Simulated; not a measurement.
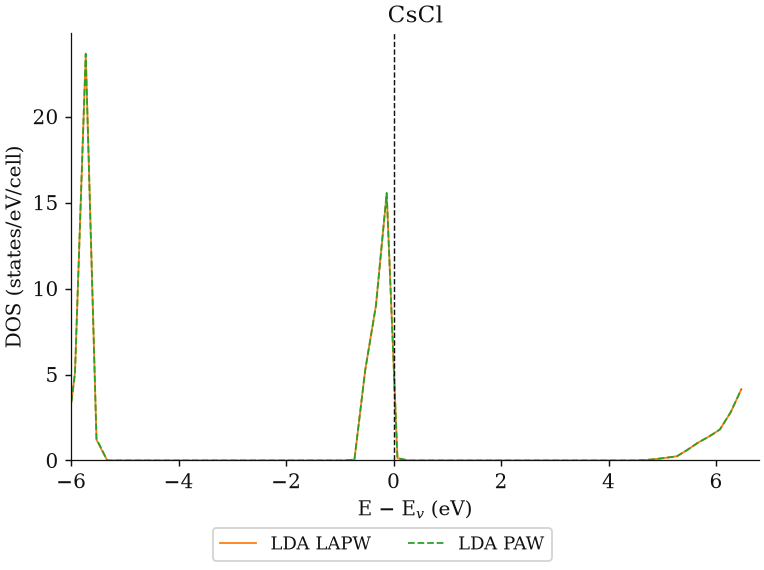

Total densities of states of CsCl, space group Fm-3m, 2 atoms in the cell, by two methods on the same cell. Each is counted from its own valence-band top.

What changes from one method to the other?

Answer. The gap hardly changes: LDA LAPW gives a gap of 4.48 eV and LDA PAW gives a gap of 4.47 eV.

Settings. LDA LAPW: DFT, LDA, all-electron LAPW, scalar-relativistic, no spin polarisation, 6×6×6 k mesh, Fermi-Dirac smearing of 0.02 eV. LDA PAW: DFT, LDA, PAW with the program's default frozen-core files, scalar-relativistic, no spin polarisation, 6×6×6 k mesh, 420 eV cutoff.

Time and hardware: of two timed runs behind this (inputs of 2 atoms), the shorter needed 11 s of wall time and the longer 12 s, on one thread of Arm Neoverse V1. The hosts were shared with other jobs. The program was a development build.
